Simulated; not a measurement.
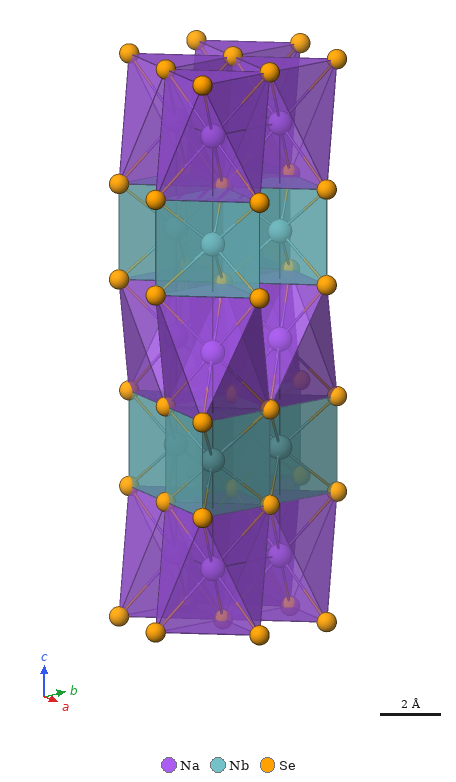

**Figure 1.** The structure as given in the input (polyhedral view of the cell of the calculation, seen slightly off an axis; polyhedra are completed across the faces of the cell). An atom can appear more than once, as a periodic image.

## Band-structure calculation, with input and output: NaNbSe$_{2}$

The run: band-structure calculation of NaNbSe$_{2}$ (P6₃/mmc, 8 atoms in the cell). Method and program: DFT, PBE with spin-orbit coupling, plane waves, PAW.

The structure derives from a Materials Project entry. The geometry comes from this level: r2SCAN.

**Output**
```
scf.n_extra_bands = 12 over 108 filled bands (N_el = 108.0): the run solves 120 bands
Engine: dft, aarch64-unknown-linux-gnu
Pseudopotentials: kind: paw_fr
Pseudopotential: Na, paw_fr, valence charge 9, recommended cutoff 420 eV (normal), Na.paw#standard-fr
Pseudopotential: Nb, paw_fr, valence charge 13, recommended cutoff 420 eV (normal), Nb.paw#standard-fr
Pseudopotential: Se, paw_fr, valence charge 16, recommended cutoff 420 eV (normal), Se.paw#standard-fr
Functional definition: PBE
  parameter kappa = 0.804
  parameter beta = 0.06672455060314922
  exchange = pbe_x(kappa = kappa, mu = beta*pi^2/3)
  correlation = pbe_c(beta = beta)
non-collinear run that drives no moment, with spin-orbit: no starting moment large enough to seed its density (crystal.atoms[].spin), no starting occupations that ask for one, no magnetisation constraint and no magnetic field, so the semilocal B_xc is pinned to zero
Crystal: 8 atoms, lattice volume = 163.412 Å³
Basis set: ecut = 420 eV, 3163 PW (Γ), exchange–correlation on 48×48×200 points (8 copies of the dense FFT grid, shifted against one another)
Bands: 120, of which v1, the nominal top of the filled ones, is band 108 counted from 1 (107 counted from 0)
Symmetry: 24 space group operations + 24 with time reversal
Magnetic group: BNS 194.264 (UNI 1494), of the structure as read, at distance tolerance 5.5e-5 Å
k-points: 38 of 288
Projection manifold: j_resolved (fully-relativistic pseudo-atomic orbitals)
Non-local potential: Na, projectors of the file, l = 0: 3, l = 1: 4, l = 2: 2
Non-local potential: Nb, projectors of the file, l = 0: 3, l = 1: 4, l = 2: 4, l = 3: 2
Non-local potential: Se, projectors of the file, l = 0: 2, l = 1: 4, l = 2: 6, l = 3: 2
PAW form: soft (Blöchl's): semilocal exchange-correlation on the pseudo side does not see the compensation charge
PAW one-centre angular grid: Na, 110 points (default); XC on 185 of its mesh's 2595 points in the sphere
PAW one-centre angular grid: Nb, 590 points (default); XC on 64 Gauss nodes
PAW one-centre angular grid: Se, 590 points (default); XC on 96 Gauss nodes
Initial density: superposition of atomic densities (chi_scale 0.1, normalization cell, long waves kept (reshape's long-wave potential 0.15 eV rms))
Initial wavefunctions: pseudopotential atomic-orbital guess
Functional: x = pbe(κ = 0.804, μ = 0.2195149727645171), c = pbe(β = 0.06672455060314922)
SCF iter   1: F=—  HF=-33966.453570 eV  |F-HF|=—  |Δ(HF+E_count)|=         —  Δρ=5.39e-2  dr2=4.38e0  dr2_m=0.00e0 (ungated)  ethr=3.10e-3  |M|=0.00e0 ∫|m|=0.00e0 μB  |m|>n=0.0e0 m-floor=0.0e0 τ_xc=0.0e0  β_m=0.30  ⟨swp⟩=6.0  Hψ=11204  notcnv=0
preconditioner: auto → Resta (q_TF=auto, 2.546 Å⁻¹)  ε∞=6.7  [insulator: Δε(μ)=0.159 eV  Ē_g=7.275 eV  σ=0.020 eV  W_gap=0.95  n_scr=54 (ndim 8)  ℏωp=17.4 eV  f_vac=0.000  D(μ)=0.03/eV (n_scr^D=0)  ε∞_Penn≈6.7]
spin=Noncollinear: Resta preconditioning applied to the charge; magnetization (m_x, m_y, m_z) channels mix plain (no charge-response kernel on spin).
SCF iter   2: F=—  HF=-33965.513305 eV  |F-HF|=—  |Δ(HF+E_count)|=   9.40e-1  Δρ=3.73e-2  dr2=2.26e0  dr2_m=0.00e0 (ungated)  ethr=3.10e-3  |M|=0.00e0 ∫|m|=0.00e0 μB  |m|>n=0.0e0 m-floor=0.0e0 τ_xc=0.0e0  β_m=0.62  ⟨swp⟩=1.9  Hψ=2976  notcnv=0  defer=184
SCF iter   3: F=—  HF=-33964.610729 eV  |F-HF|=—  |Δ(HF+E_count)|=   9.03e-1  Δρ=7.39e-3  dr2=1.08e-1  dr2_m=0.00e0 (ungated)  ethr=2.09e-3  |M|=0.00e0 ∫|m|=0.00e0 μB  |m|>n=0.0e0 m-floor=0.0e0 τ_xc=0.0e0  β_m=0.72  ⟨swp⟩=2.5  Hψ=4394  notcnv=0  defer=202
SCF iter   4: F=—  HF=-33964.580915 eV  |F-HF|=—  |Δ(HF+E_count)|=   2.98e-2  Δρ=2.92e-3  dr2=2.19e-2  dr2_m=0.00e0 (ungated)  ethr=1.00e-4  |M|=0.00e0 ∫|m|=0.00e0 μB  |m|>n=0.0e0 m-floor=0.0e0 τ_xc=0.0e0  β_m=0.70  ⟨swp⟩=3.0  Hψ=4030  notcnv=0  defer=202
SCF iter   5: F=—  HF=-33964.578130 eV  |F-HF|=—  |Δ(HF+E_count)|=   2.78e-3  Δρ=1.33e-3  dr2=5.33e-3  dr2_m=0.00e0 (ungated)  ethr=2.03e-5  |M|=0.00e0 ∫|m|=0.00e0 μB  |m|>n=0.0e0 m-floor=0.0e0 τ_xc=0.0e0  β_m=0.84  ⟨swp⟩=3.0  Hψ=4305  notcnv=0  defer=204
SCF iter   6: F=—  HF=-33964.578924 eV  |F-HF|=—  |Δ(HF+E_count)|=   7.93e-4  Δρ=5.19e-4  dr2=4.71e-4  dr2_m=0.00e0 (ungated)  ethr=4.93e-6  |M|=0.00e0 ∫|m|=0.00e0 μB  |m|>n=0.0e0 m-floor=0.0e0 τ_xc=0.0e0  β_m=0.81  ⟨swp⟩=2.1  Hψ=3129  notcnv=0  defer=200
SCF iter   7: F=—  HF=-33964.579078 eV  |F-HF|=—  |Δ(HF+E_count)|=   1.55e-4  Δρ=1.42e-4  dr2=6.45e-5  dr2_m=0.00e0 (ungated)  ethr=4.36e-7  |M|=0.00e0 ∫|m|=0.00e0 μB  |m|>n=0.0e0 m-floor=0.0e0 τ_xc=0.0e0  β_m=0.89  ⟨swp⟩=2.0  Hψ=4156  notcnv=0  defer=200
SCF iter   8: F=—  HF=-33964.579074 eV  |F-HF|=—  |Δ(HF+E_count)|=   4.88e-6  Δρ=4.74e-5  dr2=5.53e-6  dr2_m=0.00e0 (ungated)  ethr=5.97e-8  |M|=0.00e0 ∫|m|=0.00e0 μB  |m|>n=0.0e0 m-floor=0.0e0 τ_xc=0.0e0  β_m=0.95  ⟨swp⟩=2.0  Hψ=2911  notcnv=0  defer=200
SCF iter   9: F=—  HF=-33964.579078 eV  |F-HF|=—  |Δ(HF+E_count)|=   4.54e-6  Δρ=1.03e-5  dr2=2.34e-7  dr2_m=0.00e0 (ungated)  ethr=5.12e-9  |M|=0.00e0 ∫|m|=0.00e0 μB  |m|>n=0.0e0 m-floor=0.0e0 τ_xc=0.0e0  β_m=0.97  ⟨swp⟩=2.0  Hψ=2864  notcnv=0  defer=200
SCF iter  10: F=-33964.579078 eV  HF=-33964.579078 eV  |F-HF|=9.55e-9  |Δ(HF+E_count)|=   7.06e-8  Δρ=1.95e-6  dr2=8.04e-9  dr2_m=0.00e0 (ungated)  ethr=9.26e-11  |M|=0.00e0 ∫|m|=0.00e0 μB  |m|>n=0.0e0 m-floor=0.0e0 τ_xc=0.0e0  ⟨swp⟩=8.9  Hψ=9807  notcnv=0
SCF 1 converged in 10 iterations: F = -33964.579078 eV  dr2 = 8.04e-9
  greatest PAW one-centre occupation: 0.999 electrons in one spin orbital (limit 2), on the Na atom at site 1 (counted from 0), in its partial waves of l = 0
```

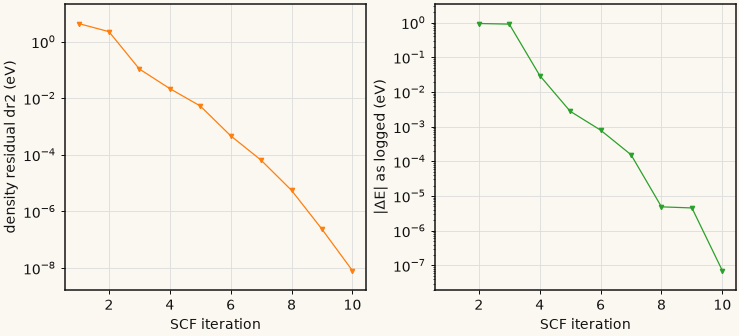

**Figure 2.** Convergence of the self-consistent field: density residual dr2 and size of the energy change against the SCF iteration. The residual falls at every step.

```
NSCF: frozen V_eff on 8 k-points
SCF converged after 10 iterations
Magnetization: |M| = 0.0000 μB,  M = (+0.0000, +0.0000, +0.0000) μB
Absolute magnetization: 0.0000 μB (∫|m|)
  site 0: m = (+0.0000, +0.0000, +0.0000) μB, |m| = 0.0000 μB  (R = 1.20 Å)
  site 1: m = (+0.0000, +0.0000, +0.0000) μB, |m| = 0.0000 μB  (R = 1.20 Å)
  site 2: m = (+0.0000, +0.0000, +0.0000) μB, |m| = 0.0000 μB  (R = 1.09 Å)
  site 3: m = (+0.0000, +0.0000, +0.0000) μB, |m| = 0.0000 μB  (R = 1.09 Å)
  site 4: m = (+0.0000, +0.0000, +0.0000) μB, |m| = 0.0000 μB  (R = 1.09 Å)
  site 5: m = (+0.0000, +0.0000, +0.0000) μB, |m| = 0.0000 μB  (R = 1.09 Å)
  site 6: m = (+0.0000, +0.0000, +0.0000) μB, |m| = 0.0000 μB  (R = 1.09 Å)
  site 7: m = (+0.0000, +0.0000, +0.0000) μB, |m| = 0.0000 μB  (R = 1.09 Å)
Free energy (F): -33964.579078 eV
Harris-Foulkes:  -33964.579078 eV  (|F-HF|=9.55e-9)
Internal energy: -33964.579078 eV  (E = F + TS)
E sigma→0 (E₀):  -33964.579078 eV
Entropy (-TS):   -0.000000 eV (-0.000 meV/atom)
Fermi energy:    11.288846 eV
--- Per-component energies (eV) ---
  E_band       = -2046.880026
  E_kinetic    = 1508.903916
  E_local      = -13867.802187  (includes V_loc(G=0)·N_el)
  E_nonlocal   = -1913.575837
  E_hartree    = 6283.454247
  E_xc         = -849.649050
  E_vxc        = -924.171131  (∫ρ·V_xc dr)
  E_paw        = -14320.815497  (= ΣΔE_a)
  E_vpaw       = 582.861380  (= ΣTr[D̂ρ^β])
  E_aug_tail   = -0.002422  (compensation charges beyond the density's cutoff)
  E_ewald      = -10805.092248
  E_smearing   = -0.000000  (= −TS)
  E_closure    = 0.000000  (closes the sum)
  Σ components = -33964.579078   (vs F -33964.579078, Δ=0.00e0)
--- Forces (eV/Å), atoms counted from 1 ---
  atom   1  Na    -0.00000000    -0.00000000     0.00000000
  atom   2  Na    -0.00000000    -0.00000000     0.00000000
  atom   3  Nb     0.00000000     0.00000000    -0.00000000
  atom   4  Nb     0.00000000    -0.00000000     0.00000000
  atom   5  Se     0.00000000     0.00000000    -0.01352455
  atom   6  Se     0.00000000     0.00000000     0.01352455
  atom   7  Se     0.00000000    -0.00000000    -0.01352455
  atom   8  Se     0.00000000    -0.00000000     0.01352455
  max |Σ_I F_I| component: 5.78e-18 eV/Å
--- Stress (GPa, compression-positive) ---
        0.776674      -0.000000      -0.000000
        0.000000       0.776674      -0.000000
       -0.000000      -0.000000       1.533433
  P = ⅓ Tr σ = 1.0289 GPa (10.289 kbar)
--- Band table (eV; the first three rows and the last of 38) ---
  k-point 0: bands = ["-44.4980", "-44.4980", "-44.4980", "-44.4980", "-41.7891", "-41.7891", "-41.7891", "-41.7891", "-37.5629", "-37.5629", "-37.5629", "-37.5629", "-37.5628", "-37.5628", "-37.5628", "-37.5628", "-37.5552", "-37.5552", "-37.5552", "-37.5552", "-37.5547", "-37.5547", "-37.5547", "-37.5547", "-36.6713", "-36.6713", "-36.6713", "-36.6713", "-36.6711", "-36.6711", "-36.6711", "-36.6711", "-36.6666", "-36.6666", "-36.6666", "-36.6666", "-36.6659", "-36.6659", "-36.6659", "-36.6659", "-36.6604", "-36.6604", "-36.6604", "-36.6604", "-36.6593", "-36.6593", "-36.6593", "-36.6593", "-21.9875", "-21.9875", "-21.9875", "-21.9875", "-19.9174", "-19.9174", "-19.9174", "-19.9174", "-19.8320", "-19.8320", "-19.8320", "-19.8320", "-13.8233", "-13.8233", "-13.8232", "-13.8232", "-13.6476", "-13.6476", "-13.6476", "-13.6476", "-13.6422", "-13.6422", "-13.6419", "-13.6419", "-3.6301", "-3.6301", "-3.5339", "-3.5339", "-2.7617", "-2.7617", "-2.6201", "-2.6201", "4.5571", "4.5571", "5.2015", "5.2015", "7.0814", "7.0814", "8.0850", "8.0850", "8.1200", "8.1200", "8.2166", "8.2166", "8.2321", "8.2321", "8.7084", "8.7084", "8.8673", "8.8673", "8.8914", "8.8914", "9.0914", "9.0914", "9.1149", "9.1149", "10.1675", "10.1675", "11.0480", "11.0480", "12.7041", "12.7041", "12.7735", "12.7735", "12.8568", "12.8568", "12.8729", "12.8729", "12.9335", "12.9335", "12.9508", "12.9508"]
  k-point 1: bands = ["-44.4980", "-44.4980", "-44.4980", "-44.4980", "-41.7891", "-41.7891", "-41.7891", "-41.7891", "-37.5629", "-37.5629", "-37.5629", "-37.5629", "-37.5628", "-37.5628", "-37.5628", "-37.5628", "-37.5552", "-37.5552", "-37.5552", "-37.5552", "-37.5547", "-37.5547", "-37.5547", "-37.5547", "-36.6713", "-36.6713", "-36.6713", "-36.6713", "-36.6711", "-36.6711", "-36.6711", "-36.6711", "-36.6666", "-36.6666", "-36.6666", "-36.6666", "-36.6659", "-36.6659", "-36.6659", "-36.6659", "-36.6604", "-36.6604", "-36.6604", "-36.6604", "-36.6593", "-36.6593", "-36.6593", "-36.6593", "-21.9875", "-21.9875", "-21.9875", "-21.9875", "-19.9174", "-19.9174", "-19.9174", "-19.9174", "-19.8320", "-19.8320", "-19.8320", "-19.8320", "-13.8232", "-13.8232", "-13.8232", "-13.8232", "-13.6476", "-13.6476", "-13.6476", "-13.6476", "-13.6421", "-13.6421", "-13.6421", "-13.6421", "-3.5856", "-3.5856", "-3.5856", "-3.5856", "-2.6876", "-2.6876", "-2.6876", "-2.6876", "4.8255", "4.8255", "4.8255", "4.8255", "7.7715", "7.7715", "7.7715", "7.7715", "8.1624", "8.1624", "8.1624", "8.1624", "8.2243", "8.2243", "8.2243", "8.2243", "8.8795", "8.8795", "8.8795", "8.8795", "9.1032", "9.1032", "9.1032", "9.1032", "10.7384", "10.7384", "10.7384", "10.7384", "12.7316", "12.7316", "12.7316", "12.7316", "12.8846", "12.8846", "12.8846", "12.8846", "12.9176", "12.9176", "12.9176", "12.9176"]
  k-point 2: bands = ["-44.4971", "-44.4971", "-44.4971", "-44.4971", "-41.7889", "-41.7889", "-41.7889", "-41.7889", "-37.5629", "-37.5629", "-37.5629", "-37.5629", "-37.5628", "-37.5628", "-37.5628", "-37.5628", "-37.5552", "-37.5552", "-37.5552", "-37.5552", "-37.5547", "-37.5547", "-37.5547", "-37.5547", "-36.6712", "-36.6712", "-36.6712", "-36.6712", "-36.6710", "-36.6710", "-36.6710", "-36.6710", "-36.6665", "-36.6665", "-36.6665", "-36.6665", "-36.6659", "-36.6659", "-36.6659", "-36.6659", "-36.6604", "-36.6604", "-36.6604", "-36.6604", "-36.6592", "-36.6592", "-36.6592", "-36.6592", "-21.9909", "-21.9909", "-21.9909", "-21.9909", "-19.9185", "-19.9185", "-19.9185", "-19.9185", "-19.8407", "-19.8407", "-19.8407", "-19.8407", "-13.8245", "-13.8245", "-13.8243", "-13.8243", "-13.6498", "-13.6498", "-13.6498", "-13.6498", "-13.6422", "-13.6422", "-13.6420", "-13.6420", "-3.5610", "-3.5610", "-3.4677", "-3.4677", "-2.7257", "-2.7257", "-2.5903", "-2.5903", "4.6494", "4.6494", "5.2858", "5.2858", "7.0450", "7.0450", "7.8795", "7.8795", "7.8927", "7.8927", "8.2118", "8.2118", "8.2287", "8.2287", "8.3878", "8.3878", "8.7657", "8.7657", "8.8249", "8.8249", "8.9776", "8.9776", "9.1094", "9.1094", "10.2062", "10.2062", "10.9228", "10.9228", "12.4214", "12.4214", "12.5978", "12.5978", "12.6644", "12.6644", "12.7996", "12.7996", "12.8655", "12.8655", "12.9203", "12.9203"]
  k-point 37: bands = ["-44.4823", "-44.4823", "-44.4823", "-44.4823", "-41.7862", "-41.7862", "-41.7862", "-41.7862", "-37.5625", "-37.5625", "-37.5621", "-37.5621", "-37.5621", "-37.5621", "-37.5617", "-37.5617", "-37.5552", "-37.5552", "-37.5551", "-37.5551", "-37.5547", "-37.5547", "-37.5538", "-37.5538", "-36.6704", "-36.6704", "-36.6701", "-36.6701", "-36.6701", "-36.6701", "-36.6697", "-36.6697", "-36.6669", "-36.6669", "-36.6662", "-36.6662", "-36.6661", "-36.6661", "-36.6656", "-36.6656", "-36.6601", "-36.6601", "-36.6601", "-36.6601", "-36.6589", "-36.6589", "-36.6585", "-36.6585", "-22.0569", "-22.0569", "-22.0385", "-22.0385", "-19.9963", "-19.9963", "-19.9582", "-19.9582", "-19.9358", "-19.9358", "-19.9231", "-19.9231", "-13.8448", "-13.8448", "-13.8448", "-13.8448", "-13.6823", "-13.6823", "-13.6823", "-13.6823", "-13.6410", "-13.6410", "-13.6410", "-13.6410", "-2.2577", "-2.2577", "-2.2213", "-2.2213", "-2.0370", "-2.0370", "-2.0356", "-2.0356", "5.6347", "5.6347", "5.7814", "5.7814", "5.8474", "5.8474", "6.0109", "6.0109", "6.4117", "6.4117", "6.4479", "6.4479", "6.4994", "6.4994", "6.5155", "6.5155", "7.1358", "7.1358", "7.3207", "7.3207", "7.9752", "7.9752", "7.9909", "7.9909", "10.7405", "10.7405", "10.8734", "10.8734", "12.0302", "12.0302", "12.0449", "12.0449", "12.7213", "12.7213", "12.7298", "12.7298", "13.6322", "13.6322", "13.7395", "13.7395"]
```

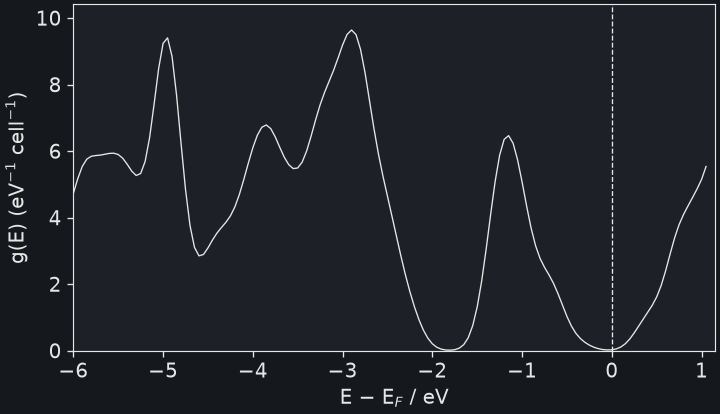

**Figure 3.** Density of states (the curve is built from the levels of the k mesh with Gaussians 0.3 eV wide, which also blur the band edges), with energies from the Fermi level. The curves stop near 1.1 eV above the Fermi level, where the computed bands end. Small ripples come from the finite k-point mesh.

This output came from the following input.

**Input file**
```yaml
crystal:
  lattice:
    - [3.5657746798, 0.0, 0.0]
    - [-1.7828873399, 3.0880514569, 0.0]
    - [0.0, 0.0, 14.8403631141]
  atoms:
    - { symbol: Na, position: [0.0, 0.0, 0.0] }
    - { symbol: Na, position: [0.0, 0.0, 0.5] }
    - { symbol: Nb, position: [0.0, 0.0, 0.25] }
    - { symbol: Nb, position: [0.0, 0.0, 0.75] }
    - { symbol: Se, position: [0.3333333333, 0.6666666667, 0.1395172056] }
    - { symbol: Se, position: [0.3333333333, 0.6666666667, 0.3604827944] }
    - { symbol: Se, position: [0.6666666667, 0.3333333333, 0.6395172056] }
    - { symbol: Se, position: [0.6666666667, 0.3333333333, 0.8604827944] }
kpoints:
  mp_grid: { grid: [12, 12, 2] }
  band_path:
    path:
      - [0.0, 0.0, 0.0]
      - [0.5, 0.0, 0.0]
      - [0.3333333333, 0.3333333333, 0.0]
      - [0.0, 0.0, 0.5]
      - [0.5, 0.0, 0.5]
      - [0.3333333333, 0.3333333333, 0.5]
      - [0.153646, 0.15625, 0.0]
      - [0.1, 0.1, 0.0]
    npoints: 1
hamiltonian:
  xc: pbe
scf:
  occupations: { method: fermi_dirac, width: 0.02 }
  n_extra_bands: 12
magnetization:
  noncollinear: true
  spin_orbit: true
output:
  forces: true
  stress: true
  eigenvalues: true
```

Run as:
```bash
dft run input.yaml --threads 4 --pin off --max-ram 5529MiB --backend cpu --events-out ev --progress --plain --runs-dir out
```

**Summary**

- outcome: converged
- space group (tolerance 0.01 Å): P6₃/mmc (194)
- electrons treated: 108
- free energy: −33964.5791 eV
- Fermi energy: 11.289 eV
- band gap: 0.51 eV
- net moment of the cell: 0.00 μB
- integrated absolute moment: 0.00 μB
- pressure: 1.03 GPa
- largest force (length of the vector): 0.014 eV/Å
- hardware: 4 threads of Arm Neoverse V2, 24 GiB of memory available, shared host
- wall time: 62 s (CPU time 4.1 min)
- peak memory: 2 GiB
